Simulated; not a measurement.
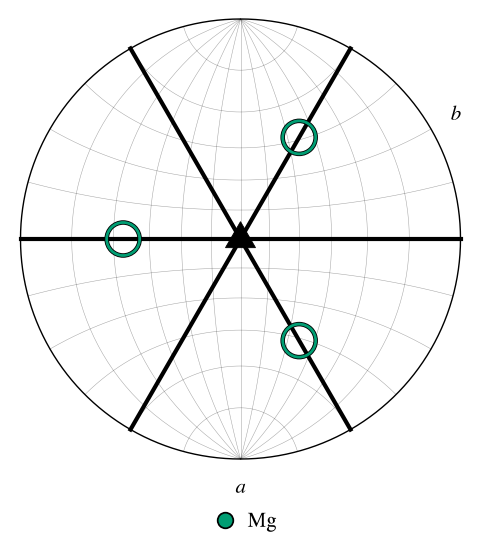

For MgCl₂, the end point of a relaxation at fixed volume with the program, DFT PBE+D3(BJ), scalar-relativistic, plane waves, PAW: directions from one chlorine atom at (1/3, 2/3, 0.249) to its bonded neighbours, in stereographic projection down c (filled: above the plane of the page or in it, open: below). Symmetry computed with spglib at a tolerance of 0.002 Å; standard conventional cell.

Neighbours are counted up to 2.96 Å for Mg. The symmetry elements of the site are drawn in: heavy lines are mirror planes (a heavy rim: a mirror in the plane of the page); lens, triangle, square and hexagon are 2-, 3-, 4- and 6-fold axes, a lens in an open square is −4, a triangle in an open hexagon −6; thin dashed diameters join the ends of axes that lie in the page; a small open circle marks inversion.

```yaml
crystal:
  lattice:
    - [3.55720, 0.00000, 0.00000]
    - [-1.77860, 3.08062, 0.00000]
    - [0.00000, 0.00000, 5.53254]
  atoms:
    - { symbol: Mg, position: [0.00000, 0.00000, 0.00000] }
    - { symbol: Cl, position: [0.33333, 0.66667, 0.24899] }
    - { symbol: Cl, position: [0.66667, 0.33333, 0.75101] }
```

Question: How many neighbours are there, and at what angles?

Answer: 3: 3 Mg at 2.47 Å. Angles between bonds: 92° (3×).

Question: What is the site's symmetry in the crystal?

Answer: Point group 3m (C3v), order 6: one threefold axis, three mirror planes. In P-3m1, No. 164 this is Wyckoff position 2d.

The PBE+D3(BJ) fixed-volume relaxation behind this (3 atoms in its input) took 10 s (wall time) on one thread of Arm Neoverse V1. Launch command: `dft run input.yaml --threads 1 --pin off --max-ram 2560MiB --backend cpu --events-out ev --progress --plain --runs-dir out`. The host was shared with other jobs. The program was a development build.
